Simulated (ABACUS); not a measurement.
# Run report: GaAs, geometry relaxation (part 2 of 2)

GaAs (F-43m, 2 atoms in the cell); Kohn-Sham DFT of a periodic cell, HLE16, PseudoDojo NC SR 0.4.1 PBE standard, no spin polarisation (ABACUS 3.10.1); cutoff 1142.88 eV, 6×6×6 k-mesh, fermi-dirac of 0.05 eV. The structure derives from an entry of the Crystallography Open Database.

Geometry of the input (Å; fractional positions):
```
0.0000  2.8268  2.8268
2.8268  0.0000  2.8268
2.8268  2.8268  0.0000
As 0.7500  0.7500  0.7500
Ga 0.0000  0.0000  0.0000
```

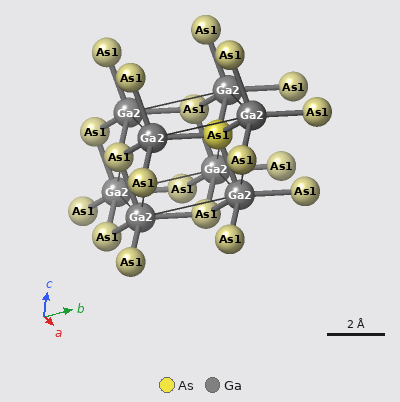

**Figure 1.** The geometry at step 2 of the log (ball-and-stick view of the cell of the calculation, seen slightly off an axis; neighbours outside the cell are drawn fainter; atoms are numbered from 1 in the order of the input).

What the program printed, continued
```
 PW ALGORITHM --------------- ION=   1  ELEC=   2--------------------------------

 Density error is 0.00629197278401
                          Error Threshold = 0.000872523949548
----------------------------------------------------------
     Energy           Rydberg                 eV
----------------------------------------------------------
 E_KohnSham     -388.2713656985      -5282.7029437418
 E_Harris       -387.8085320324      -5276.4057686558
 E_Fermi        0.6041806140         8.2202989715
----------------------------------------------------------

 PW ALGORITHM --------------- ION=   1  ELEC=   3--------------------------------

 Density error is 0.000929170573869
                          Error Threshold = 2.24713313715e-05
----------------------------------------------------------
     Energy           Rydberg                 eV
----------------------------------------------------------
 E_KohnSham     -388.2751804251      -5282.7548457598
 E_Harris       -388.2732370432      -5282.7284046925
 E_Fermi        0.6139825595         8.3536612825
----------------------------------------------------------

 PW ALGORITHM --------------- ION=   1  ELEC=   4--------------------------------

 Density error is 0.000146561641015
                          Error Threshold = 3.31846633525e-06
----------------------------------------------------------
     Energy           Rydberg                 eV
----------------------------------------------------------
 E_KohnSham     -388.2757902135      -5282.7631423567
 E_Harris       -388.1760411878      -5281.4059872364
 E_Fermi        0.6179041322         8.4070170161
----------------------------------------------------------

 PW ALGORITHM --------------- ION=   1  ELEC=   5--------------------------------

 Density error is 1.32111909101e-05
                          Error Threshold = 5.23434432197e-07
----------------------------------------------------------
     Energy           Rydberg                 eV
----------------------------------------------------------
 E_KohnSham     -388.2759879590      -5282.7658328219
 E_Harris       -388.2389637050      -5282.2620920026
 E_Fermi        0.6215427060         8.4565223513
----------------------------------------------------------

 PW ALGORITHM --------------- ION=   1  ELEC=   6--------------------------------

 Density error is 9.95648869379e-07
                          Error Threshold = 4.71828246788e-08
----------------------------------------------------------
     Energy           Rydberg                 eV
----------------------------------------------------------
 E_KohnSham     -388.2760264433      -5282.7663564276
 E_Harris       -388.2743478514      -5282.7435180128
 E_Fermi        0.6227093717         8.4723956532
----------------------------------------------------------

 PW ALGORITHM --------------- ION=   1  ELEC=   7--------------------------------

 Density error is 1.51175276217e-07
                          Error Threshold = 3.55588881921e-09
----------------------------------------------------------
     Energy           Rydberg                 eV
----------------------------------------------------------
 E_KohnSham     -388.2760320000      -5282.7664320305
 E_Harris       -388.2771226710      -5282.7812713711
 E_Fermi        0.6230567234         8.4771216156
----------------------------------------------------------

 PW ALGORITHM --------------- ION=   1  ELEC=   8--------------------------------

 Density error is 1.17102589648e-08
                          Error Threshold = 5.39911700774e-10
----------------------------------------------------------
     Energy           Rydberg                 eV
----------------------------------------------------------
 E_KohnSham     -388.2760321441      -5282.7664339913
 E_Harris       -388.2750532664      -5282.7531156769
 E_Fermi        0.6232395506         8.4796091069
----------------------------------------------------------

 PW ALGORITHM --------------- ION=   1  ELEC=   9--------------------------------

 Density error is 2.10694719938e-10
                          Error Threshold = 4.18223534456e-11
----------------------------------------------------------
     Energy           Rydberg                 eV
----------------------------------------------------------
 E_KohnSham     -388.2760321564      -5282.7664341589
 E_KS(sigma->0) -388.2760321564      -5282.7664341580
 E_Harris       -388.2760818100      -5282.7671097301
 E_band         -30.3314257735       -412.6802189833
 E_one_elec     -188.2066288387      -2560.6825535768
 E_Hartree      117.2877514910       1595.7817258856
 E_xc           -114.1783157669      -1553.4756824736
 E_Ewald        -203.1788390417      -2764.3899239923
 E_entropy(-TS) -0.0000000001        -0.0000000018
 E_descf        0.0000000000         0.0000000000
 E_exx          0.0000000000         0.0000000000
 E_Fermi        0.6232544458         8.4798117666
----------------------------------------------------------

 charge density convergence is achieved
 final etot is -5282.7664342 eV
 EFERMI = 8.4798117666 eV

 STATE ENERGY(eV) AND OCCUPATIONS    NSPIN == 1
 1/4 kpoint (Cartesian) = 0.0000 0.0000 0.0000 (3695 pws)
       1       -32.3778     0.00925926
       2       -32.3778     0.00925926
       3       -32.3778     0.00925926
       4       -32.3709     0.00925926
       5       -32.3709     0.00925926
       6       -10.7922     0.00925926
       7       -10.7922     0.00925926
       8       -10.7922     0.00925926
       9       -10.7366     0.00925926
      10       -10.7366     0.00925926
      11       -5.35069     0.00925926
      12        7.62054     0.00925926
      13        7.62054     0.00925926
      14        7.62054     0.00925926
      15        9.28292    9.79172e-10
      16        11.8511    4.83342e-32
      17        11.8511    4.83342e-32
      18        11.8511    4.83342e-32

 2/4 kpoint (Cartesian) = 0.030196 0.030196 0.030196 (3698 pws)
       1       -32.3777      0.0740741
       2       -32.3776      0.0740741
       3       -32.3776      0.0740741
       4       -32.3708      0.0740741
       5       -32.3708      0.0740741
       6       -10.7983      0.0740741
       7       -10.7883      0.0740741
       8       -10.7883      0.0740741
       9       -10.7366      0.0740741
      10       -10.7366      0.0740741
      11       -5.03751      0.0740741
      12        5.12521      0.0740741
      13        7.25396      0.0740741
      14        7.25396      0.0740741
      15        10.1221    4.02902e-16
      16        12.4071    5.72912e-36
      17        12.4071    5.72912e-36
      18        13.1355    2.69526e-42

 3/4 kpoint (Cartesian) = 0.060393 0.060393 0.060393 (3675 pws)
       1       -32.3776      0.0740741
       2       -32.3773      0.0740741
       3       -32.3773      0.0740741
       4       -32.3707      0.0740741
       5       -32.3707      0.0740741
       6       -10.8107      0.0740741
       7       -10.7818      0.0740741
       8       -10.7818      0.0740741
       9       -10.7354      0.0740741
      10       -10.7354      0.0740741
      11       -4.22415      0.0740741
      12        2.37869      0.0740741
      13        6.71384      0.0740741
      14        6.71384      0.0740741
      15        9.70988    1.53269e-12
      16        12.8489    8.32875e-40
      17        12.8489    8.32875e-40
      18        16.1248    2.92509e-68

 4/4 kpoint (Cartesian) = 0.090589 0.090589 0.090589 (3708 pws)
       1       -32.3776      0.0370370
       2       -32.3772      0.0370370
       3       -32.3772      0.0370370
       4       -32.3707      0.0370370
       5       -32.3707      0.0370370
       6       -10.8168      0.0370370
       7       -10.7792      0.0370370
       8       -10.7792      0.0370370
       9       -10.7341      0.0370370
      10       -10.7341      0.0370370
      11       -3.62506      0.0370370
      12        1.10101      0.0370370
      13        6.49834      0.0370370
      14        6.49834      0.0370370
      15        9.49487    5.64921e-11
      16        12.7915    1.31146e-39
      17        12.7915    1.31146e-39
      18        17.0302    2.00134e-76

------------------------------------------------------------------------------------------
 TOTAL-FORCE (eV/Angstrom)
------------------------------------------------------------------------------------------
                       As1         0.0000000000         0.0000000000         0.0000000000
                       Ga1         0.0000000000         0.0000000000         0.0000000000
------------------------------------------------------------------------------------------

----------------------------------------------------------------
 TOTAL-STRESS (KBAR)
----------------------------------------------------------------
        -0.6165169612        -0.0000000000         0.0000000000
        -0.0000000000        -0.6165169612         0.0000000000
        -0.0000000000         0.0000000000        -0.6165169612
----------------------------------------------------------------
 TOTAL-PRESSURE: -0.616517 KBAR

 --------------------------------------------
 !FINAL_ETOT_IS -5282.7664341589015748 eV
 --------------------------------------------
```

File opt.log
```
      Step          Energy          fmax
BFGS:    0    -5282.713429        0.713973
BFGS:    1    -5282.733028        0.574379
BFGS:    2    -5282.766074        0.062002
BFGS:    3    -5282.766434        0.008088
```

Standard output
```
ABACUS v3.10.1

               Atomic-orbital Based Ab-initio Computation at UStc

 dft_functional readin is: GGA_XC_HLE16
 dft_functional in pseudopot file is: PBE
 Please make sure this is what you need
 dft_functional readin is: GGA_XC_HLE16
 dft_functional in pseudopot file is: PBE
 Please make sure this is what you need

%%%%%%%%%%%%%%%%%%%%%%%%%%%%%%%%%%%%%%%%%%%%%%%%%%%%%%%%%%%%%%%%%%%%%%%%%%%%%%%%%%%%%%%%%%%%%%%%%%%%%%%%%
 Warning: the number of valence electrons in pseudopotential > 5 for As: [Ar] 3d10 4s2 4p3
 Warning: the number of valence electrons in pseudopotential > 3 for Ga: [Ar] 3d10 4s2 4p1
 Pseudopotentials with additional electrons can yield (more) accurate outcomes, but may be less efficient.
 If you're confident that your chosen pseudopotential is appropriate, you can safely ignore this warning.
%%%%%%%%%%%%%%%%%%%%%%%%%%%%%%%%%%%%%%%%%%%%%%%%%%%%%%%%%%%%%%%%%%%%%%%%%%%%%%%%%%%%%%%%%%%%%%%%%%%%%%%%%

 UNIFORM GRID DIM        : 45 * 45 * 45
 UNIFORM GRID DIM(BIG)   : 45 * 45 * 45
func,idGGA_XC_HLE16 545
 ---------------------------------------------------------
 Self-consistent calculations for electrons
 ---------------------------------------------------------
 SPIN    KPOINTS         PROCESSORS  THREADS
 1       16              4           4
 ---------------------------------------------------------
 Use plane wave basis
 ---------------------------------------------------------
 ELEMENT NATOM       XC
 As      1
 Ga      1
 ---------------------------------------------------------
 Initial plane wave basis and FFT box
 ---------------------------------------------------------
 -------------------------------------------
 SELF-CONSISTENT :
 -------------------------------------------
 START CHARGE      : atomic
  ITER       ETOT/eV          EDIFF/eV         DRHO
  DA1     -5.28221466e+03   0.00000000e+00   2.4431e-01
  DA2     -5.28270294e+03  -4.88281387e-01   6.2920e-03
  DA3     -5.28275485e+03  -5.19020180e-02   9.2917e-04
  DA4     -5.28276314e+03  -8.29659699e-03   1.4656e-04
  DA5     -5.28276583e+03  -2.69046519e-03   1.3211e-05
  DA6     -5.28276636e+03  -5.23605653e-04   9.9565e-07
  DA7     -5.28276643e+03  -7.56029103e-05   1.5118e-07
  DA8     -5.28276643e+03  -1.96085099e-06   1.1710e-08
  DA9     -5.28276643e+03  -1.67552028e-07   2.1069e-10
----------------------------------------------------------------
 TOTAL-STRESS (KBAR)
----------------------------------------------------------------
        -0.6165169612        -0.0000000000         0.0000000000
        -0.0000000000        -0.6165169612         0.0000000000
        -0.0000000000         0.0000000000        -0.6165169612
----------------------------------------------------------------
 TOTAL-PRESSURE: -0.616517 KBAR
```

Trajectory as extended XYZ (Å, eV, eV/Å), 4 frames, from step=0 to step=3
```
2
Lattice="0.0000 2.8268 2.8268 2.8268 0.0000 2.8268 2.8268 2.8268 0.0000" Properties=species:S:1:pos:R:3:forces:R:3 step=0 energy=-5282.71343 pressure_GPa=-5.06
As    4.2403    4.2403    4.2403    0.0000   0.0000   0.0000
Ga    0.0000    0.0000    0.0000    0.0000   0.0000   0.0000
2
Lattice="-0.0000 2.8125 2.8125 2.8125 0.0000 2.8125 2.8125 2.8125 0.0000" Properties=species:S:1:pos:R:3:forces:R:3 step=1 energy=-5282.73303 pressure_GPa=-4.14
As    4.2187    4.2187    4.2187    0.0000   0.0000   0.0000
Ga    0.0000    0.0000    0.0000    0.0000   0.0000   0.0000
2
Lattice="-0.0000 2.7541 2.7541 2.7541 -0.0000 2.7541 2.7541 2.7541 0.0000" Properties=species:S:1:pos:R:3:forces:R:3 step=2 energy=-5282.76607 pressure_GPa=0.48
As    4.1311    4.1311    4.1311    0.0000   0.0000   0.0000
Ga    0.0000    0.0000    0.0000    0.0000   0.0000   0.0000
2
Lattice="-0.0000 2.7597 2.7597 2.7597 -0.0000 2.7597 2.7597 2.7597 0.0000" Properties=species:S:1:pos:R:3:forces:R:3 step=3 energy=-5282.76643 pressure_GPa=-0.06
As    4.1396    4.1396    4.1396    0.0000   0.0000   0.0000
Ga    0.0000    0.0000    0.0000    0.0000   0.0000   0.0000
```

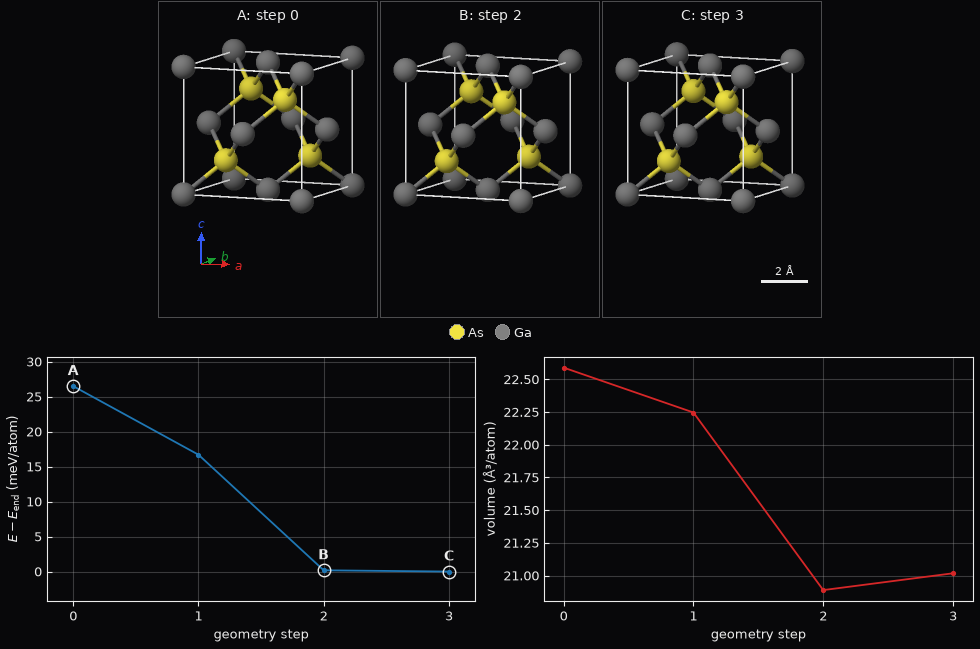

**Figure 2.** Frames of the relaxation (ball-and-stick view of the cell 4 times as large as that of the calculation, set on its symmetry axes, seen slightly off an axis) above the curves, on which the letters mark them (steps are counted from 0).

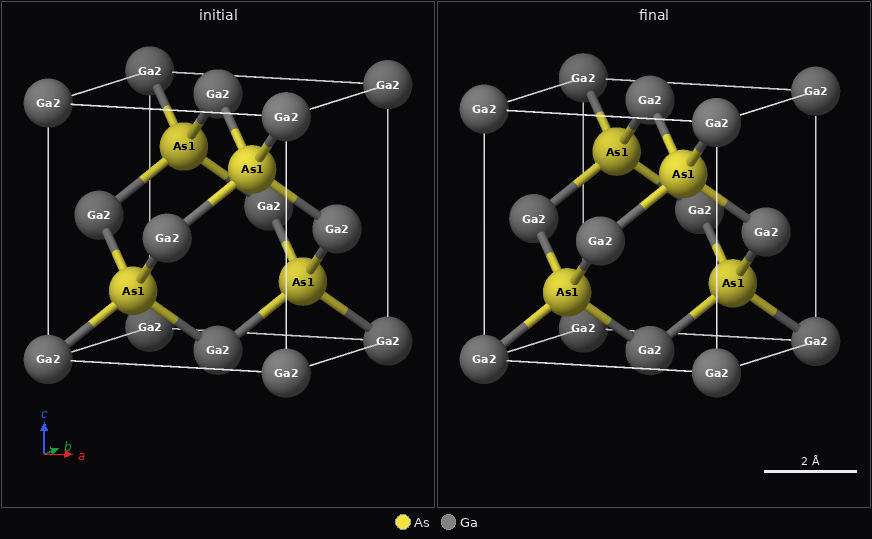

**Figure 3.** Before (left) and after (right) the relaxation, at one scale (ball-and-stick view of the cell 4 times as large as that of the calculation, set on its symmetry axes, seen slightly off an axis). After 3 geometry steps the energy has fallen by 26.5 meV per atom. All forces vanish by symmetry, so only the cell relaxes. Pressure: −5.06 GPa at the start and −0.06 GPa at the end. The atoms keep their places relative to the cell (all moves are under 0.005 Å). Cell: a = b = c 5.654 → 5.519 Å (−2.4 %). Volume −7.0 %. Among the contacts that change: As1–Ga2 2.448 → 2.390 Å. The space group stays F-43m (No. 216). (Atoms are counted from 1 in the order of the input.)

Summary

```tsv
quantity	value
outcome	converged
space group (tolerance 0.01 Å)	F-43m (216)
electrons treated	28
free energy	−5282.7664 eV
Fermi energy	8.480 eV
gap on the k-point mesh	1.66 eV
pressure	−0.06 GPa
final volume	42.04 Å³
largest force (length of the vector) at the end	under 0.001 eV/Å
final cell	a = 3.903 Å, b = 3.903 Å, c = 3.903 Å, α = 60.00°, β = 60.00°, γ = 60.00°
```

Hardware used: 4 MPI ranks of Intel Xeon Platinum 8488C (Sapphire Rapids). The host was shared with other jobs.
